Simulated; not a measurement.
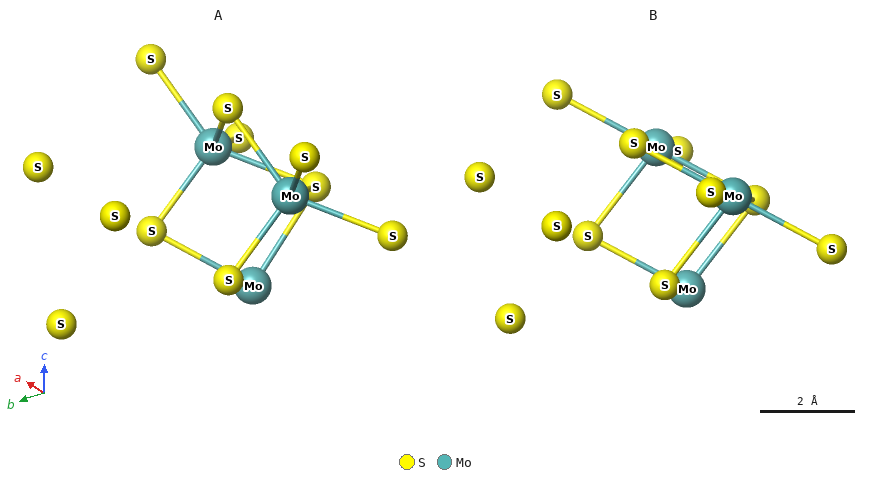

Two geometries of a slab of composition Mo₄S₉ (cut from the R-3m phase), drawn at one scale. One is the start of a relaxation, the other its converged end. The picture is a ball-and-stick view of the atoms within 5.0 Å of the atom that moves most (axes of the 2 × 1 repeat of the cell, outlined in the plane, without the vacuum (origin shifted)), seen from a free direction.

All numbers below come from an electronic-structure code, DFT PBEsol, scalar-relativistic, plane waves, PAW. Set-up: plane-wave cutoff 420 eV; k-point mesh 11 × 3 × 1; occupations gaussian; smearing width 0.1 eV; no spin polarisation; dipole correction; atoms relaxed in a fixed cell; force threshold 0.02 eV/Å; at most 60 steps.

> Which geometry has the lower energy?

Structure A is the relaxed one. Case: (0 2 1) slab, atoms relaxed. The slab is the (0 2 1) face of MoS2. The largest moves relative to the structure's centre, 0.98 Å, are those of S atoms. Largest moves by element: S 0.98 Å, Mo 0.44 Å. The lattice vectors keep their values. Near-neighbour distances that change, for instance: Mo–S 2.410 → 2.247 Å, Mo–S 2.410 → 2.519 Å, Mo–S 2.410 → 2.329 Å, Mo–S 2.410 → 2.469 Å. Among the angles between lasting bonds that change: S–Mo–S 180.0° → 146.7°, S–Mo–S 80.7° → 108.6°, S–Mo–S 99.3° → 87.3°. The energy falls by 4.286 eV per cell of the calculation in 11 geometry steps. Largest force component: 3.1 eV/Å at the start, 0.0055 eV/Å at the end.

Cost: the PBEsol relaxation behind this (26 atoms in its input) needed 19 min (wall time) on 4 threads of AMD EPYC 7R43 (Zen 3), with a peak memory of 3.9 GiB. The command was `dft run input.yaml --threads 4 --pin off --max-ram 10240MiB --backend cpu --events-out ev --progress --plain --runs-dir out`. The host was shared with other jobs. The program was a development build.
